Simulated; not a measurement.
# Molecular dynamics, with input and output: EuCuP (part 7 of 7)

The same run, continued: EuCuP (disordered cell, 18 atoms in the cell); DFT PBEsol, scalar-relativistic, plane waves, PAW, spin-polarised; cutoff 420 eV, 1×1×1 k-mesh, Gaussian smearing of 0.1 eV, collinear spins. The structure derives from a Materials Project entry. It belongs to a series of runs on one base structure; here: quench, thermostat set-point from 2400 to 300 K.

Geometry of the input (Å; fractional positions):
```
7.2571  0.0000  0.0000
0.0000  7.2571  0.0000
0.0000  0.0000  7.2571
Cu 0.8513  0.8353  0.5703
Cu 0.8631  0.8057  0.9968
Cu 0.0708  0.4019  0.1529
Cu 0.4692  0.2140  0.7007
Cu 0.3278  0.0448  0.4012
Cu 0.6170  0.2781  0.9641
Eu 0.7617  0.3231  0.4489
Eu 0.6017  0.6847  0.3246
Eu 0.1579  0.6573  0.3860
Eu 0.3625  0.9516  0.0462
Eu 0.3533  0.5429  0.8146
Eu 0.0193  0.1248  0.8410
P  0.2117  0.3193  0.4833
P  0.0267  0.6265  0.7726
P  0.9425  0.0027  0.2732
P  0.8097  0.4999  0.9578
P  0.4444  0.8278  0.6096
P  0.3732  0.3427  0.2224
```

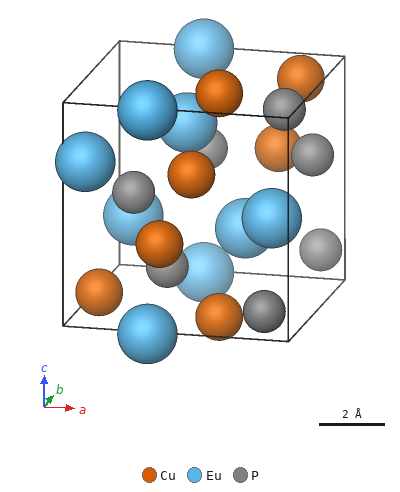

Fig. 1: The geometry at step 184 of the log (spheres-only view of the cell of the calculation, seen slightly off an axis).

**Trajectory as extended XYZ, continued**
```
18
Lattice="7.2571 0.0000 0.0000 0.0000 7.2571 0.0000 0.0000 0.0000 7.2571" Properties=species:S:1:pos:R:3:forces:R:3 step=166 time_fs=498.0 energy=-95965.88954 temperature=583.5 pressure_GPa=0.30
Cu    5.1735    6.6551    4.3958   -0.0850   1.1129   0.3206
Cu    6.4406    5.4526    6.7928   -0.3528   0.1361   0.4688
Cu    0.6743    2.1617    0.6744   -0.4019  -0.2586  -0.0180
Cu    3.8772    1.4676    4.7809   -0.0901  -0.6712   0.1571
Cu    2.9838    0.5979    2.6612    0.0317  -0.8419   0.9902
Cu    4.4367    1.8951    7.3833    1.5507   0.2147  -0.7671
Eu    6.2537    2.2422    3.2978   -0.2851  -0.9488  -0.0072
Eu    4.6556    4.8649    2.1155   -0.2401   0.4306  -0.1822
Eu    0.9435    4.8338    2.3519    1.0970   0.3358  -0.4234
Eu    2.6291    6.9914    0.0119    0.3171   0.0165  -0.3411
Eu    3.0917    3.9054    5.7359    0.1386   0.2190   0.5269
Eu    0.5545    0.1828    5.3734    0.4429   1.1495  -0.6492
P     1.8879    2.3706    3.8556   -0.8616  -0.0904  -0.3105
P    -0.5874    5.1618    4.5690    0.0624  -1.9858  -0.2643
P     6.7493   -0.0513    0.9890    0.2266   0.1407   0.3623
P     6.3235    3.2188    6.6660   -0.4581  -0.5700   0.2018
P     3.0514    6.3439    4.2850   -0.7934   0.2117   0.4715
P     2.8717    2.3451    1.5112   -0.2993   1.3994  -0.5364
18
Lattice="7.2571 0.0000 0.0000 0.0000 7.2571 0.0000 0.0000 0.0000 7.2571" Properties=species:S:1:pos:R:3:forces:R:3 step=184 time_fs=552.0 energy=-95966.35371 temperature=349.1 pressure_GPa=-1.47
Cu    5.2457    6.7571    4.2768    0.1194  -0.0406   0.5678
Cu    6.2842    5.4814    6.9553    0.0085  -0.5033  -1.3562
Cu    0.6505    2.0435    0.5781   -0.5213  -0.1441   0.1240
Cu    3.7603    1.4864    4.7725   -0.0336  -0.6000   0.1527
Cu    2.9561    0.5931    2.7053   -0.0510  -0.1640   0.5387
Cu    4.5367    1.9563    7.3309    0.5578   0.2112  -0.2177
Eu    6.1802    2.1584    3.3362   -0.5530  -0.5044  -0.4341
Eu    4.6536    4.8352    2.1662   -0.1646   0.2636  -0.0778
Eu    1.0605    4.7973    2.3499    0.3489   0.3410  -0.1361
Eu    2.7728    7.0381    0.0002    0.5093  -0.1752  -0.4706
Eu    3.0084    3.9459    5.7305   -0.1347  -0.5601   0.6000
Eu    0.6429    0.2941    5.2980   -0.3250  -0.6047  -0.0043
P     1.6829    2.3614    3.8093    0.4207   0.3924  -0.2575
P    -0.4720    4.9835    4.6535   -0.7777  -0.2140   0.2241
P     6.4944   -0.0628    0.9425    0.1887   1.1433   1.1440
P     6.3175    3.2226    6.5880   -0.1081  -0.1120   0.0291
P     3.0489    6.2521    4.2582    0.0384   0.8623   0.0633
P     2.7597    2.3814    1.4743    0.4773   0.4086  -0.4893
```

**Key numbers**

- outcome: finished
- mean temperature over the second half: 919 K
- trajectory: 184 steps, 552 fs
- ensemble: nvt_langevin
- temperature in the input: 2400 K
- time step: 3.0 fs
- electrons treated: 246
- potential energy (free energy of the electrons) (last step): −95966.3537 eV
- Fermi energy (last step): 11.363 eV
- gap on the k-point mesh (last step): none (metallic)
- net moment of the cell (last step): 42.97 μB
- integrated absolute moment (last step): 43.85 μB
- pressure (without the kinetic term) (last step): −1.70 GPa
- largest force (length of the vector) (last step): 1.628 eV/Å
- hardware: 8 threads of Arm Neoverse V1, 24 GiB of memory available, shared host
- wall time: 11 min (CPU time 80 min)
- peak memory: 0.67 GiB

**Notes**

The k-point mesh is coarse (a preliminary or cheap run), so energies and forces are approximate. The electronic state found may not be the lowest one. The program warns: the SCF threshold is loose for the printed forces; the SCF threshold is looser than advised for the printed stress. The thermostat's set value was ramped during the run, so the run isn't at equilibrium.
